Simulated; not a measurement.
Geometry relaxation, with input and output: W16S33 (charge −2) (part 5 of 5)

Continued. System: W16S33 (defect cell, 49 atoms in the cell, total charge −2). Method: DFT PBE+D3(BJ), scalar-relativistic, plane waves, PAW, no spin polarisation; cutoff 420 eV, 2×2×2 k-mesh, Gaussian smearing of 0.01 eV. The structure derives from a Materials Project entry. It belongs to a series of runs on one base structure; here: S interstitial, charge -2, atoms relaxed at the host's cell.

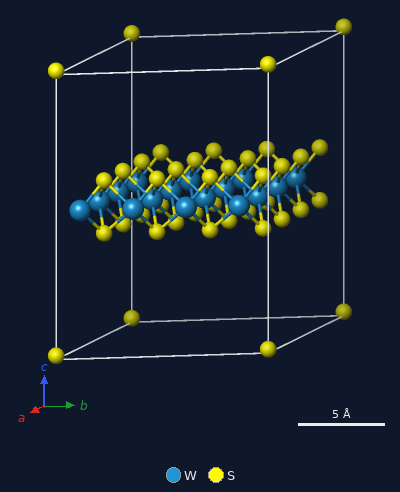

The geometry at step 3 of the log (ball-and-stick view of the cell of the calculation, with the vacuum cut short, seen slightly off an axis).

## Trajectory as extended XYZ, continued
```
49
Lattice="6.3194 -10.9456 0.0000 6.3194 10.9456 0.0000 0.0000 0.0000 16.9395" Properties=species:S:1:pos:R:3:forces:R:3 step=3 energy=-195971.77385
W     4.7385   -6.3803    0.0000   -0.0025   0.0100   0.0000
W     3.1632   -3.6518    0.0000    0.0074  -0.0072   0.0000
W     1.5826   -0.9137    0.0000    0.0082  -0.0047   0.0000
W     6.3194   -9.1182    0.0000    0.0000   0.0094   0.0000
W     6.3194   -3.6485    0.0000    0.0000   0.0000   0.0000
W     4.7441   -0.9135    0.0000    0.0099  -0.0028   0.0000
W     3.1630    1.8262    0.0000   -0.0061  -0.0035   0.0000
W     7.9004   -6.3803    0.0000    0.0025   0.0100   0.0000
W     7.8947   -0.9135    0.0000   -0.0099  -0.0028   0.0000
W     6.3194    1.8252    0.0000    0.0000   0.0098   0.0000
W     4.7403    4.5602    0.0000    0.0085  -0.0049   0.0000
W     9.4757   -3.6518    0.0000   -0.0074  -0.0072   0.0000
W     9.4759    1.8262    0.0000    0.0061  -0.0035   0.0000
W     7.8985    4.5602    0.0000   -0.0085  -0.0049   0.0000
W     6.3194    7.2933    0.0000    0.0000   0.0071   0.0000
W    11.0563   -0.9137    0.0000   -0.0082  -0.0047   0.0000
S     6.3194   -7.2938   15.3601    0.0000   0.0006  -0.0002
S     4.7406   -4.5601   15.3543    0.0037   0.0021   0.0025
S     3.1625   -1.8259   15.3601    0.0005  -0.0003  -0.0002
S     1.5808    0.9127   15.3617   -0.0004  -0.0002   0.0073
S     7.8983   -4.5601   15.3543   -0.0037   0.0021   0.0025
S     6.3194   -1.8254   15.3543    0.0000  -0.0042   0.0025
S     4.7415    0.9120   15.3567    0.0008   0.0029  -0.0007
S     3.1605    3.6502   15.3567    0.0029  -0.0008  -0.0007
S     9.4763   -1.8259   15.3601   -0.0005  -0.0003  -0.0002
S     7.8974    0.9120   15.3567   -0.0008   0.0029  -0.0007
S     6.3194    3.6485   15.3551    0.0000   0.0000   0.0045
S     4.7385    6.3834   15.3567    0.0021  -0.0021  -0.0007
S    11.0581    0.9127   15.3617    0.0004  -0.0002   0.0073
S     9.4783    3.6502   15.3567   -0.0029  -0.0008  -0.0007
S     7.9003    6.3834   15.3567   -0.0021  -0.0021  -0.0007
S     6.3194    9.1203   15.3617    0.0000   0.0004   0.0073
S     6.3194   -7.2938    1.5794    0.0000   0.0006   0.0002
S     4.7406   -4.5601    1.5852    0.0037   0.0021  -0.0025
S     3.1625   -1.8259    1.5794    0.0005  -0.0003   0.0002
S     1.5808    0.9127    1.5777   -0.0004  -0.0002  -0.0073
S     7.8983   -4.5601    1.5852   -0.0037   0.0021  -0.0025
S     6.3194   -1.8254    1.5852    0.0000  -0.0042  -0.0025
S     4.7415    0.9120    1.5827    0.0008   0.0029   0.0007
S     3.1605    3.6502    1.5827    0.0029  -0.0008   0.0007
S     9.4763   -1.8259    1.5794   -0.0005  -0.0003   0.0002
S     7.8974    0.9120    1.5827   -0.0008   0.0029   0.0007
S     6.3194    3.6485    1.5844    0.0000   0.0000  -0.0045
S     4.7385    6.3834    1.5827    0.0021  -0.0021   0.0007
S    11.0581    0.9127    1.5777    0.0004  -0.0002  -0.0073
S     9.4783    3.6502    1.5827   -0.0029  -0.0008   0.0007
S     7.9003    6.3834    1.5827   -0.0021  -0.0021   0.0007
S     6.3194    9.1203    1.5777    0.0000   0.0004  -0.0073
S     0.0000    0.0000    8.4697    0.0000   0.0000   0.0000
```

## Key numbers

| quantity | value |
| --- | --- |
| outcome | converged |
| electrons treated | 424 |
| free energy | −195971.7739 eV |
| Fermi energy | 2.727 eV |
| gap on the k-point mesh | 0.008 eV |
| final volume | 2343.40 Å³ |
| largest force (length of the vector) at the end | 0.010 eV/Å |
| hardware | 4 threads of Oxide Virtual Turin-like (Zen 5), 32 GiB of memory available, shared host |
| wall time | 5.7 min (CPU time 21 min) |
| peak memory | 8.2 GiB |

## Notes

Notes on the run: the exchange-correlation potential is rough where the density is thin. The cell is charged and computed with a neutralising background, so its energy and pressure depend on the cell and aren't those of a real crystal. Spin–orbit coupling is left out, which matters for W.
